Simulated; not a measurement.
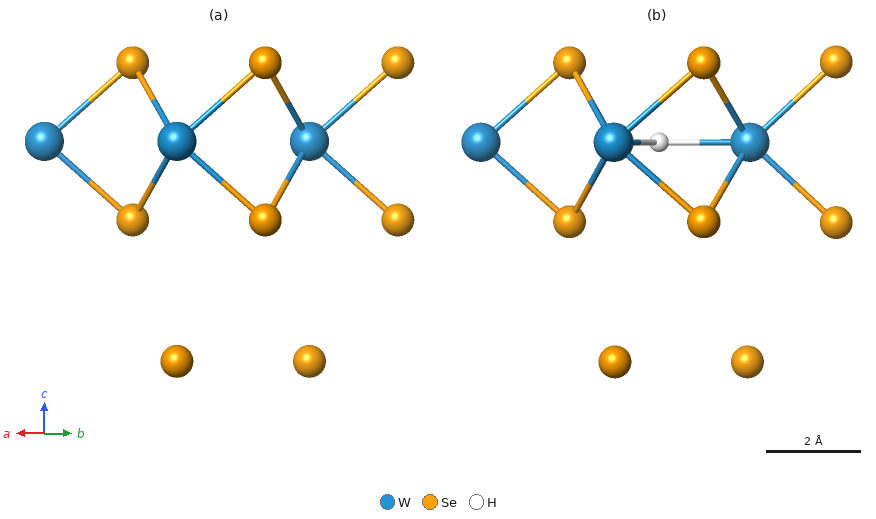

Left: perfect WSe2. Right: the same region with one point defect, after relaxing the atoms in a supercell of 42 sites. Style: ball-and-stick. Shown: the atoms within 4.6 Å of one point, in a slice 3.4 Å thick across the line of sight, along [110].

All numbers below come from an electronic-structure code, DFT PBE+D3(BJ), scalar-relativistic, plane waves, PAW. (plane-wave cutoff 420 eV; k-point mesh 2 × 2 × 2; occupations gaussian; smearing width 0.01 eV; no spin polarisation) The cell is small and the k-mesh coarse, so the numbers are rough. A uniform background neutralises the charged cell. The axes drawn are those of the host's conventional cell.

> Which defect is it?

An extra hydrogen atom is put between the host's atoms (an interstitial).

The charge state of the cell is −1.

> How does the lattice respond?

The H atom starts with 3 W at 2.03 Å, 3 Se at 2.12 Å around its place and ends with 3 W at 1.95 Å. Of the host's atoms, a tungsten atom moves furthest from its site, by 0.05 Å.

Wall time of the runs, where recorded: PBE+D3(BJ) single point (42 atoms), 11 s; PBE+D3(BJ) relaxation (43 atoms), 85 s. They ran on 4 threads of Intel Xeon 6975P-C (Granite Rapids). The times give a sense of scale, and aren't a controlled comparison. The machines were shared, so the times are rough. The program was a development build.
